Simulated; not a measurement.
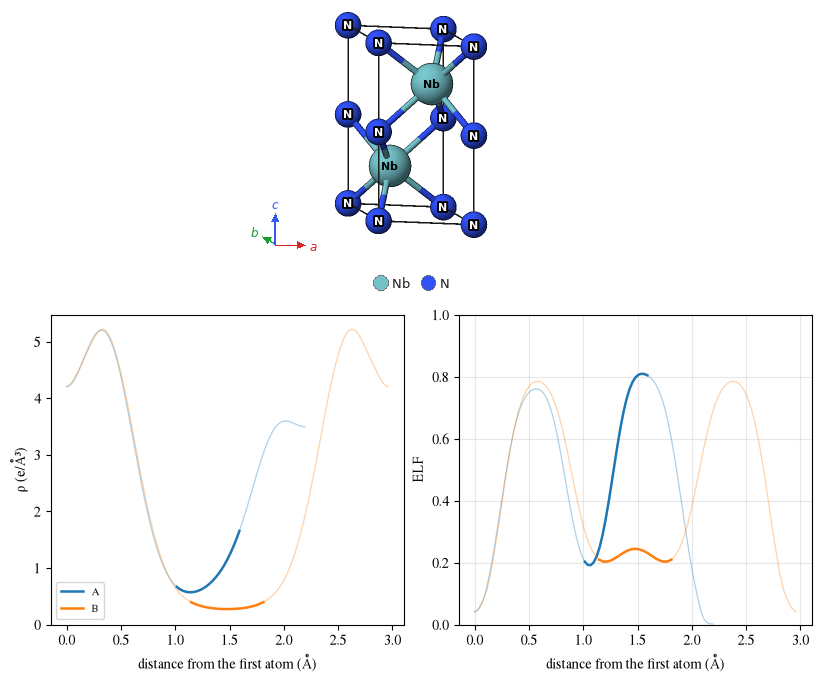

Figure 1: NbN. Valence electron density and electron localisation function along straight lines between neighbouring atoms. Thin, pale parts lie inside the atomic spheres. The structure is drawn too.

Space group P6₃/mmc.

All numbers below come from DFT PBEsol, scalar-relativistic, plane waves, PAW.

The density is the valence pseudo-density of a PAW calculation; it isn't the true density close to the nuclei.

```cif
data_structure
_symmetry_space_group_name_H-M 'P 1'
_symmetry_Int_Tables_number 1
_cell_length_a 2.9583
_cell_length_b 2.9583
_cell_length_c 5.5095
_cell_angle_alpha 90.000
_cell_angle_beta 90.000
_cell_angle_gamma 120.000
_cell_volume 41.76
loop_
_atom_site_label
_atom_site_type_symbol
_atom_site_fract_x
_atom_site_fract_y
_atom_site_fract_z
_atom_site_occupancy
Nb1 Nb 0.33333 0.66667 0.25000 1
Nb2 Nb 0.66667 0.33333 0.75000 1
N1 N 0.00000 0.00000 0.00000 1
N2 N 0.00000 0.00000 0.50000 1
```

Which curve belongs to which contact (Nb–N and Nb–Nb)? The first atom named is at distance zero.

Answer. Curve A: Nb–N (2.19 Å): ρ is about 0.58 e/Å³ halfway; the ELF peaks at about 0.80 in the valence shell of N, 0.7 Å from its nucleus, and drops to about 0.20 between the two atoms; no localised pair shows between them. Curve B: Nb–Nb (2.96 Å): ρ is about 0.27 e/Å³ halfway; the ELF is about 0.25 at the midpoint (no shared electron pair shows on this line).

Cost: a run of the PBEsol cell relaxation behind this (4 atoms in its input) needed 57 s of wall time on one thread of Arm Neoverse V2, with a peak memory of 0.42 GiB. The command was `dft run input.yaml --threads 1 --pin off --max-ram 4096MiB --backend cpu --events-out ev --progress --plain --runs-dir out`. The host was shared, and the program was a development build.
